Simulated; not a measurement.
# Run report: Ca$_{3}$Gd$_{3}$Al$_{3}$O$_{12}$F, single-point calculation (part 1 of 2)

- system: Ca$_{3}$Gd$_{3}$Al$_{3}$O$_{12}$F (defect cell, 22 atoms in the cell)
- method: DFT, PBEsol, plane waves, PAW, spin-polarised

The structure derives from a Materials Project entry. Figures and captions count atoms from 1; the log counts them from 0 in places.

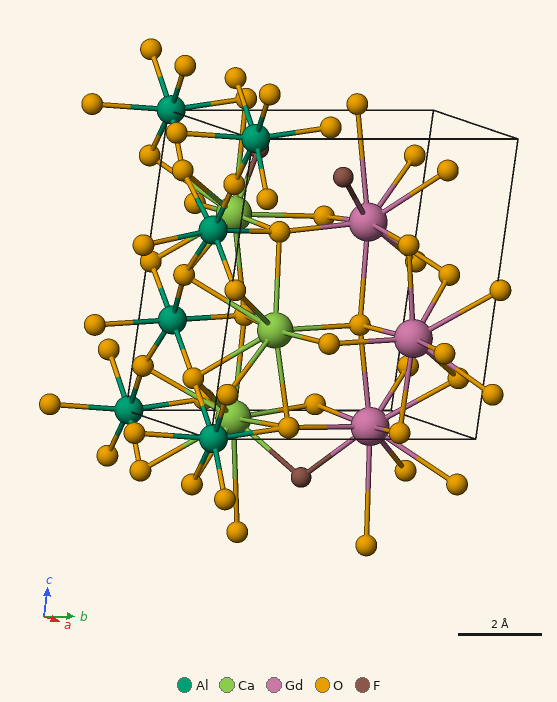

Figure 1. The structure as given in the input (ball-and-stick view of the cell of the calculation, seen slightly off an axis; bonded neighbours outside the cell are drawn too). An atom can appear more than once, as a periodic image.

**Input file**
```yaml
crystal:
  lattice:
    - [-3.6498833554, -3.6498833554, 0.0]
    - [-1.8249416777, -1.8249416777, 5.9155258877]
    - [-7.2997667108, 3.6498833554, 0.0]
  atoms:
    - { symbol: Al, position: [0.6621500377, 0.0112618823, 0.6644023764] }
    - { symbol: Al, position: [0.3268882352, 0.017254911, 0.3329951793] }
    - { symbol: Al, position: [0.9975578513, 0.0112659193, 0.0014243365] }
    - { symbol: Ca, position: [0.0308411295, 0.2924048375, 0.6575082804] }
    - { symbol: Ca, position: [0.6909297779, 0.2891521515, 0.3330106285] }
    - { symbol: Ca, position: [0.347811491, 0.2924307782, 1.0083253566] }
    - { symbol: Gd, position: [0.3072582972, 0.7100445919, 0.656888874], spin: 7.45 }
    - { symbol: Gd, position: [0.9760056519, 0.7192595486, 0.3330012799], spin: 7.45 }
    - { symbol: Gd, position: [0.6535908429, 0.7101798217, 1.0091982868], spin: 7.45 }
    - { symbol: O, position: [0.8984122884, 0.6776520309, 0.6364371168] }
    - { symbol: O, position: [0.5007503708, 0.6692248154, 0.332742019] }
    - { symbol: O, position: [0.0949477519, 0.6777496929, 1.0294473912] }
    - { symbol: O, position: [0.4651675973, 0.3284512407, 0.6391827132] }
    - { symbol: O, position: [0.1647488148, 0.341269552, 0.3330060018] }
    - { symbol: O, position: [0.8775187607, 0.3284040463, 0.0267017067] }
    - { symbol: O, position: [-0.0050994571, 1.0157747629, 0.4955552994] }
    - { symbol: O, position: [0.6602725838, 1.0158911268, 0.1703503209] }
    - { symbol: O, position: [0.3510803579, 0.9688702314, 0.8329647088] }
    - { symbol: O, position: [0.8302980478, 1.0103175354, 0.8329604745] }
    - { symbol: O, position: [0.5073640631, 0.9774368196, 0.4999355047] }
    - { symbol: O, position: [0.1859492894, 0.9778420558, 0.1659437185] }
    - { symbol: F, position: [0.5857354736, 0.4998938712, 0.8331052311] }
  host:
    lattice:
      - [-1.8249416777, 1.8249416777, 5.9155258877]
      - [1.8249416777, -1.8249416777, 5.9155258877]
      - [1.8249416777, 1.8249416777, -5.9155258877]
    atoms:
      - { symbol: Al, position: [0.005838108, 0.005838108, 0.0] }
      - { symbol: Ca, position: [0.6432380969, 0.6432380969, 0.0] }
      - { symbol: Gd, position: [0.3581651296, 0.3581651296, 0.0] }
      - { symbol: O, position: [0.8323284057, 0.8323284057, 0.0] }
      - { symbol: O, position: [0.1690346712, 0.1690346712, 0.0] }
      - { symbol: O, position: [0.4956972943, 0.9956972943, 0.5] }
      - { symbol: O, position: [0.9956972943, 0.4956972943, 0.5] }
basis:
  ecutwfc: 420
  xc_grid: 2
kpoints:
  mp_grid: { grid: [3, 3, 3], shift: [0.5, 0.5, 0.5] }
hamiltonian:
  xc: pbesol
scf:
  occupations: { method: gaussian, width: 0.02 }
  lower_state_search: "off"
  n_extra_bands: 32
output:
  forces: true
  eigenvalues: true
magnetization:
  spin_polarized: true
```

Run as:
```bash
dft run input.yaml --threads 8 --pin off --max-ram 14336MiB --backend cpu --events-out ev --progress --plain --runs-dir out
```

**The program's output**
```
Warning: the band count 118 (scf.n_extra_bands) hosts the net moment |M| = 22.3500 μB (N_el = 172) but caps the reachable moment at 2·n_bands − N_el = 64.0000 μB, below the 120 bands that the automatic rule leaves for it — a moment growing past the seed, or the majority channel's smearing tail, pins there with fewer empty majority states than that count leaves; raise or omit scf.n_extra_bands unless the cap is intended
scf.n_extra_bands = 32 over 86 filled bands (N_el = 172.0): the run solves 118 bands
Engine: dft, x86_64-unknown-linux-gnu
Pseudopotentials: kind: paw
Pseudopotential: Al, paw, valence charge 3, recommended cutoff 420 eV (normal), Al.paw
Pseudopotential: Ca, paw, valence charge 10, recommended cutoff 420 eV (normal), Ca.paw
Pseudopotential: Gd, paw, valence charge 18, recommended cutoff 420 eV (normal), Gd.paw
Pseudopotential: O, paw, valence charge 6, recommended cutoff 420 eV (normal), O.paw
Pseudopotential: F, paw, valence charge 7, recommended cutoff 420 eV (normal), F.paw
Functional definition: PBEsol
  exchange = pbesol_x
  correlation = pbesol_c
Crystal: 22 atoms, lattice volume = 236.414 Å³
Basis set: ecut = 420 eV, 4619 PW (Γ), exchange–correlation on 72×90×120 points (8 copies of the dense FFT grid, shifted against one another)
Bands: 118, of which v1, the nominal top of the filled ones, is band 86 counted from 1 (85 counted from 0)
Symmetry: 1 space group operations
Space group: P1 (ITA 1), of the structure as read, at distance tolerance 6.2e-5 Å
Magnetic group: BNS 1.1 (UNI 1), of the structure as read, at distance tolerance 6.2e-5 Å
k-points: 14 of 27 (time reversal used)
Non-local potential: Al, projectors of the file, l = 0: 2, l = 1: 2, l = 2: 1
Non-local potential: Ca, projectors of the file, l = 0: 3, l = 1: 2, l = 2: 2
Non-local potential: Gd, projectors of the file, l = 0: 3, l = 1: 2, l = 2: 2, l = 3: 3
Non-local potential: O, projectors of the file, l = 0: 2, l = 1: 2, l = 2: 1
Non-local potential: F, projectors of the file, l = 0: 2, l = 1: 2, l = 2: 1
PAW form: soft (Blöchl's): semilocal exchange-correlation on the pseudo side does not see the compensation charge
PAW frozen core: Al, regenerated for the run's functional, and the local potential with it (the file was generated under x = pbe(κ = 0.804, μ = 0.2195149727645171), c = pbe(β = 0.06672455060314922))
PAW frozen core: Ca, regenerated for the run's functional, and the local potential with it (the file was generated under x = pbe(κ = 0.804, μ = 0.2195149727645171), c = pbe(β = 0.06672455060314922))
PAW frozen core: Gd, regenerated for the run's functional, and the local potential with it (the file was generated under x = pbe(κ = 0.804, μ = 0.2195149727645171), c = pbe(β = 0.06672455060314922))
PAW frozen core: O, regenerated for the run's functional, and the local potential with it (the file was generated under x = pbe(κ = 0.804, μ = 0.2195149727645171), c = pbe(β = 0.06672455060314922))
PAW frozen core: F, regenerated for the run's functional, and the local potential with it (the file was generated under x = pbe(κ = 0.804, μ = 0.2195149727645171), c = pbe(β = 0.06672455060314922))
PAW one-centre angular grid: Al, 110 points (default); XC on 64 Gauss nodes
PAW one-centre angular grid: Ca, 110 points (default); XC on 64 Gauss nodes
PAW one-centre angular grid: Gd, 590 points (default); XC on 64 Gauss nodes
PAW one-centre angular grid: O, 110 points (default); XC on 64 Gauss nodes
PAW one-centre angular grid: F, 110 points (default); XC on 64 Gauss nodes
Initial density: superposition of atomic densities (chi_scale 0.1, normalization cell, long waves kept (reshape's long-wave potential 0.32 eV rms))
Starting moments: Σ|m| = 22.35 μB on 3 of 22 sites
Initial wavefunctions: pseudopotential atomic-orbital guess
Functional: x = pbesol(κ = 0.804, μ = 0.12345679012345678), c = pbesol(β = 0.046)
SCF iter   1: F=—  HF=-42243.471184 eV  |F-HF|=—  |Δ(HF+E_count)|=         —  Δρ=4.85e-1 (↑2.33e-1 ↓4.85e-1)  dr2=1.55e3  dr2_m=5.68e1  M=5.300 μB ∫|m|=5.391 μB  β_m=0.02  ethr=3.10e-3  ⟨swp⟩=8.7  Hψ=15032  notcnv=0  defer=38
Mixer restart at iter 1: flushing history
preconditioner: auto → Kerker (q_TF=auto, 2.587 Å⁻¹)  [metal: Δε(μ)=0.006 eV  Ē_g=13.277 eV  σ=0.020 eV  W_gap=0.16  n_scr=68 (ndim 8)  ℏωp=30.5 eV  f_vac=0.000  D(μ)=22.85/eV (n_scr^D=306)]
spin=Collinear: Kerker preconditioning applied to the charge; magnetization (m = ρ↑ − ρ↓) channel mixes plain (no charge-response kernel on spin).
SCF iter   2: F=—  HF=-42219.014657 eV  |F-HF|=—  |Δ(HF+E_count)|=    2.45e1  Δρ=3.34e-1 (↑2.07e-1 ↓3.34e-1)  dr2=7.99e2  dr2_m=5.34e1  M=14.651 μB ∫|m|=14.867 μB  β_m=0.03  ethr=3.10e-3  ⟨swp⟩=3.0  Hψ=5819  notcnv=0  defer=521
Mixer restart at iter 2: flushing history
SCF iter   3: F=—  HF=-42209.440833 eV  |F-HF|=—  |Δ(HF+E_count)|=    9.57e0  Δρ=1.95e-1 (↑1.95e-1 ↓1.85e-1)  dr2=3.26e2  dr2_m=2.46e1  M=16.000 μB ∫|m|=16.680 μB  β_m=0.05  ethr=3.10e-3  ⟨swp⟩=3.2  Hψ=4764  notcnv=0  defer=524
Mixer restart at iter 3: flushing history
SCF iter   4: F=—  HF=-42203.820052 eV  |F-HF|=—  |Δ(HF+E_count)|=    5.62e0  Δρ=1.62e-1 (↑1.49e-1 ↓1.62e-1)  dr2=3.20e1  dr2_m=4.80e1  M=20.404 μB ∫|m|=21.344 μB  β_m=0.20  ethr=3.10e-3  ⟨swp⟩=3.0  Hψ=4981  notcnv=0  defer=524
Mixer restart at iter 4: flushing history
SCF iter   5: F=—  HF=-42202.596000 eV  |F-HF|=—  |Δ(HF+E_count)|=    1.22e0  Δρ=1.34e-1 (↑1.22e-1 ↓1.34e-1)  dr2=2.50e1  dr2_m=3.21e1  M=20.170 μB ∫|m|=21.448 μB  β_m=0.30  ethr=3.10e-3  ⟨swp⟩=2.4  Hψ=5265  notcnv=0  defer=470
Mixer restart at iter 5: flushing history
SCF iter   6: F=—  HF=-42200.836942 eV  |F-HF|=—  |Δ(HF+E_count)|=    1.76e0  Δρ=9.94e-2 (↑8.87e-2 ↓9.94e-2)  dr2=1.85e1  dr2_m=1.69e1  M=20.012 μB ∫|m|=21.468 μB  β_m=0.47  ethr=3.10e-3  ⟨swp⟩=2.0  Hψ=4315  notcnv=0  defer=470
Mixer restart at iter 6: flushing history
SCF iter   7: F=—  HF=-42198.929907 eV  |F-HF|=—  |Δ(HF+E_count)|=    1.91e0  Δρ=6.17e-2 (↑5.33e-2 ↓6.17e-2)  dr2=1.38e1  dr2_m=5.73e0  M=20.036 μB ∫|m|=21.408 μB  β_m=0.77  ethr=3.10e-3  ⟨swp⟩=2.1  Hψ=5404  notcnv=0  defer=474
Mixer restart at iter 7: flushing history
SCF iter   8: F=—  HF=-42198.546977 eV  |F-HF|=—  |Δ(HF+E_count)|=   3.83e-1  Δρ=2.77e-2 (↑2.56e-2 ↓2.77e-2)  dr2=9.71e0  dr2_m=5.93e-1  M=20.000 μB ∫|m|=21.434 μB  β_m=0.30  ethr=3.10e-3  ⟨swp⟩=2.4  Hψ=4990  notcnv=0  defer=474
Mixer restart at iter 8: flushing history
spin-set hold released at iteration 8 (site moments contracting): the magnetisation degrees of freedom join the quasi-Newton model from the next iteration; the mixer history was flushed
SCF iter   9: F=—  HF=-42202.400014 eV  |F-HF|=—  |Δ(HF+E_count)|=    3.85e0  Δρ=2.20e-2 (↑1.91e-2 ↓2.20e-2)  dr2=6.13e0  dr2_m=3.52e-1  M=20.000 μB ∫|m|=21.535 μB  β_m=0.65  ethr=3.10e-3  ⟨swp⟩=2.6  Hψ=3576  notcnv=0  defer=473
SCF iter  10: F=—  HF=-42205.864356 eV  |F-HF|=—  |Δ(HF+E_count)|=    3.46e0  Δρ=2.44e-2 (↑2.44e-2 ↓1.32e-2)  dr2=4.74e0  dr2_m=1.25e-1  M=20.447 μB ∫|m|=21.502 μB  β_m=0.57  ethr=3.10e-3  ⟨swp⟩=3.2  Hψ=6090  notcnv=0  defer=493
SCF iter  11: F=—  HF=-42205.537637 eV  |F-HF|=—  |Δ(HF+E_count)|=   3.27e-1  Δρ=9.26e-3 (↑9.26e-3 ↓4.55e-3)  dr2=8.14e-1  dr2_m=2.97e-2  M=20.000 μB ∫|m|=21.758 μB  β_m=0.76  ethr=2.76e-3  ⟨swp⟩=2.1  Hψ=3688  notcnv=0  defer=490
SCF iter  12: F=—  HF=-42205.471878 eV  |F-HF|=—  |Δ(HF+E_count)|=   6.58e-2  Δρ=9.41e-3 (↑9.41e-3 ↓4.41e-3)  dr2=6.76e-1  dr2_m=2.79e-2  M=20.000 μB ∫|m|=21.806 μB  β_m=0.67  ethr=4.73e-4  ⟨swp⟩=3.1  Hψ=4688  notcnv=0  defer=493
SCF iter  13: F=—  HF=-42205.406102 eV  |F-HF|=—  |Δ(HF+E_count)|=   6.58e-2  Δρ=8.61e-3 (↑8.61e-3 ↓2.42e-3)  dr2=4.27e-1  dr2_m=2.92e-2  M=20.000 μB ∫|m|=21.799 μB  β_m=0.55  ethr=3.93e-4  ⟨swp⟩=2.5  Hψ=4436  notcnv=0  defer=493
SCF iter  14: F=—  HF=-42205.365674 eV  |F-HF|=—  |Δ(HF+E_count)|=   4.04e-2  Δρ=3.90e-3 (↑3.90e-3 ↓1.52e-3)  dr2=1.29e-1  dr2_m=5.75e-3  M=20.000 μB ∫|m|=21.806 μB  β_m=0.53  ethr=2.48e-4  ⟨swp⟩=2.7  Hψ=3587  notcnv=0  defer=493
SCF iter  15: F=—  HF=-42205.355311 eV  |F-HF|=—  |Δ(HF+E_count)|=   1.04e-2  Δρ=2.78e-3 (↑2.78e-3 ↓1.27e-3)  dr2=5.38e-2  dr2_m=3.32e-3  M=20.000 μB ∫|m|=21.819 μB  β_m=0.59  ethr=7.49e-5  ⟨swp⟩=3.0  Hψ=3511  notcnv=0  defer=491
SCF iter  16: F=—  HF=-42205.351178 eV  |F-HF|=—  |Δ(HF+E_count)|=   4.13e-3  Δρ=1.46e-3 (↑1.46e-3 ↓8.22e-4)  dr2=1.64e-2  dr2_m=8.05e-4  M=20.000 μB ∫|m|=21.812 μB  β_m=0.61  ethr=3.13e-5  ⟨swp⟩=3.1  Hψ=3642  notcnv=0  defer=491
SCF iter  17: F=—  HF=-42205.349377 eV  |F-HF|=—  |Δ(HF+E_count)|=   1.80e-3  Δρ=1.21e-3 (↑1.21e-3 ↓4.68e-4)  dr2=7.64e-3  dr2_m=6.16e-4  M=20.000 μB ∫|m|=21.812 μB  β_m=0.54  ethr=9.56e-6  ⟨swp⟩=2.5  Hψ=4644  notcnv=0  defer=493
SCF iter  18: F=—  HF=-42205.348579 eV  |F-HF|=—  |Δ(HF+E_count)|=   7.98e-4  Δρ=4.28e-4 (↑4.28e-4 ↓2.17e-4)  dr2=8.58e-4  dr2_m=1.12e-4  M=20.000 μB ∫|m|=21.808 μB  β_m=0.77  ethr=4.44e-6  ⟨swp⟩=2.0  Hψ=3241  notcnv=0  defer=493
SCF iter  19: F=—  HF=-42205.348661 eV  |F-HF|=—  |Δ(HF+E_count)|=   8.27e-5  Δρ=2.51e-4 (↑2.51e-4 ↓1.63e-4)  dr2=3.61e-4  dr2_m=1.37e-5  M=20.000 μB ∫|m|=21.807 μB  β_m=0.74  ethr=4.99e-7  ⟨swp⟩=2.0  Hψ=5589  notcnv=0  defer=493
SCF iter  20: F=—  HF=-42205.348597 eV  |F-HF|=—  |Δ(HF+E_count)|=   6.45e-5  Δρ=6.54e-5 (↑6.54e-5 ↓4.96e-5)  dr2=4.63e-5  dr2_m=1.25e-6  M=20.000 μB ∫|m|=21.806 μB  β_m=0.77  ethr=2.10e-7  ⟨swp⟩=2.1  Hψ=4475  notcnv=0  defer=493
SCF iter  21: F=—  HF=-42205.348664 eV  |F-HF|=—  |Δ(HF+E_count)|=   6.78e-5  Δρ=4.63e-5 (↑4.63e-5 ↓2.95e-5)  dr2=1.39e-5  dr2_m=5.09e-7  M=20.000 μB ∫|m|=21.806 μB  β_m=0.82  ethr=2.69e-8  ⟨swp⟩=2.0  Hψ=5609  notcnv=0  defer=493
SCF iter  22: F=—  HF=-42205.348665 eV  |F-HF|=—  |Δ(HF+E_count)|=   1.41e-7  Δρ=3.96e-5 (↑3.96e-5 ↓2.22e-5)  dr2=9.97e-6  dr2_m=3.43e-7  M=20.000 μB ∫|m|=21.806 μB  β_m=0.75  ethr=8.09e-9  ⟨swp⟩=2.0  Hψ=5222  notcnv=0  defer=493
SCF iter  23: F=—  HF=-42205.348664 eV  |F-HF|=—  |Δ(HF+E_count)|=   9.56e-7  Δρ=3.79e-5 (↑3.79e-5 ↓9.48e-6)  dr2=6.42e-6  dr2_m=6.26e-7  M=20.000 μB ∫|m|=21.806 μB  β_m=0.71  ethr=5.80e-9  ⟨swp⟩=2.1  Hψ=4195  notcnv=0  defer=493
SCF iter  24: F=—  HF=-42205.348663 eV  |F-HF|=—  |Δ(HF+E_count)|=   2.28e-7  Δρ=3.16e-5 (↑3.16e-5 ↓9.26e-6)  dr2=4.55e-6  dr2_m=3.81e-7  M=20.000 μB ∫|m|=21.806 μB  β_m=0.55  ethr=3.73e-9  ⟨swp⟩=2.0  Hψ=3388  notcnv=0  defer=493
SCF iter  25: F=—  HF=-42205.348663 eV  |F-HF|=—  |Δ(HF+E_count)|=   3.05e-7  Δρ=1.09e-5 (↑1.09e-5 ↓5.06e-6)  dr2=8.88e-7  dr2_m=3.78e-8  M=20.000 μB ∫|m|=21.806 μB  β_m=0.63  ethr=2.65e-9  ⟨swp⟩=1.0  Hψ=2812  notcnv=0  defer=493
SCF iter  26: F=—  HF=-42205.348663 eV  |F-HF|=—  |Δ(HF+E_count)|=   7.45e-8  Δρ=6.69e-6 (↑6.69e-6 ↓2.69e-6)  dr2=3.02e-7  dr2_m=1.58e-8  M=20.000 μB ∫|m|=21.806 μB  β_m=0.59  ethr=5.17e-10  ⟨swp⟩=2.4  Hψ=4214  notcnv=0  defer=493
SCF iter  27: F=—  HF=-42205.348663 eV  |F-HF|=—  |Δ(HF+E_count)|=   2.89e-8  Δρ=6.20e-6 (↑6.20e-6 ↓1.65e-6)  dr2=1.68e-7  dr2_m=1.57e-8  M=20.000 μB ∫|m|=21.806 μB  β_m=0.50  ethr=1.76e-10  ⟨swp⟩=2.1  Hψ=4311  notcnv=0  defer=493
SCF iter  28: F=-42205.348663 eV  HF=-42205.348663 eV  |F-HF|=1.25e-8  |Δ(HF+E_count)|=   1.54e-8  Δρ=1.33e-6 (↑1.33e-6 ↓9.58e-7)  dr2=1.96e-8  dr2_m=8.74e-10  M=20.000 μB ∫|m|=21.806 μB  ethr=5.81e-11  ⟨swp⟩=13.9  Hψ=16118  notcnv=0
SCF 1 converged in 28 iterations: F = -42205.348663 eV  dr2 = 1.96e-8
  greatest PAW one-centre occupation: 0.999 electrons in one spin orbital (limit 2), on the Gd atom at site 7 (counted from 0), in its partial waves of l = 0
```

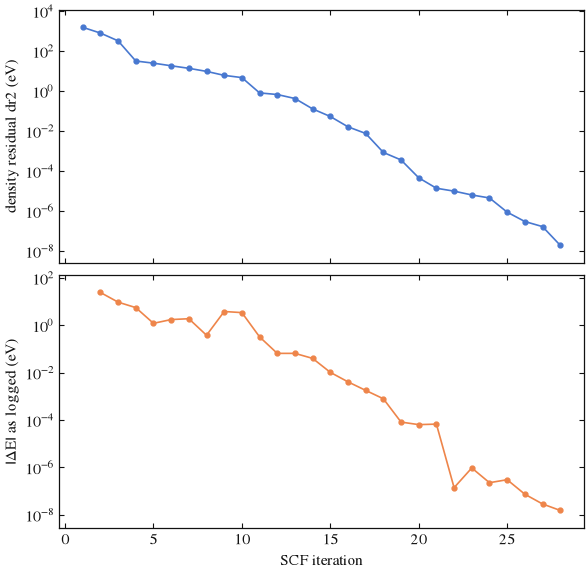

Figure 2. Convergence of the self-consistent field: density residual dr2 and size of the energy change against the SCF iteration. The residual falls at every step.

Cost: the run behind this (22 atoms in its input) took 25 s (wall time) on 8 threads of Intel Xeon Platinum 8259CL (Skylake/Cascade Lake), with a peak memory of 1.7 GiB. The machine was shared, so the time is rough. The program was a development build.
